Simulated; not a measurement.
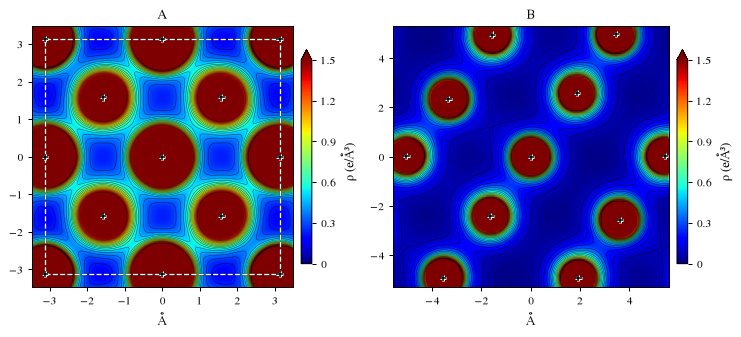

The valence electron density of 2 systems, each on a plane through atoms (crosses mark nuclei in the plane).

All numbers below come from an electronic-structure code, DFT PBE, scalar-relativistic, plane waves, PAW.

System 1: Ta₇FeN₈ (cell with a defect), the (110) plane of the calculation cell. Spin-polarised.

System 2: Sn₁₆Se₁₅ (cell with a defect), the (001) plane of the calculation cell. 

Match each panel to its system.

Answer. Panel A is system 1, Ta₇FeN₈: the plane holds Fe, Ta and N. Fe–N (2.19 Å): ρ is about 0.4 e/Å³ halfway. Panel B is system 2, Sn₁₆Se₁₅: the plane holds Sn and Se. Sn–Se (2.88 Å): the density is about 0.28 e/Å³ at the midpoint.

Of two timed runs behind this (PBE relaxation; inputs of 16 to 31 atoms), the shorter needed 1.8 min of wall time and the longer 18 min, on 4 threads of Arm Neoverse V1. The hosts were shared, and the program was a development build.
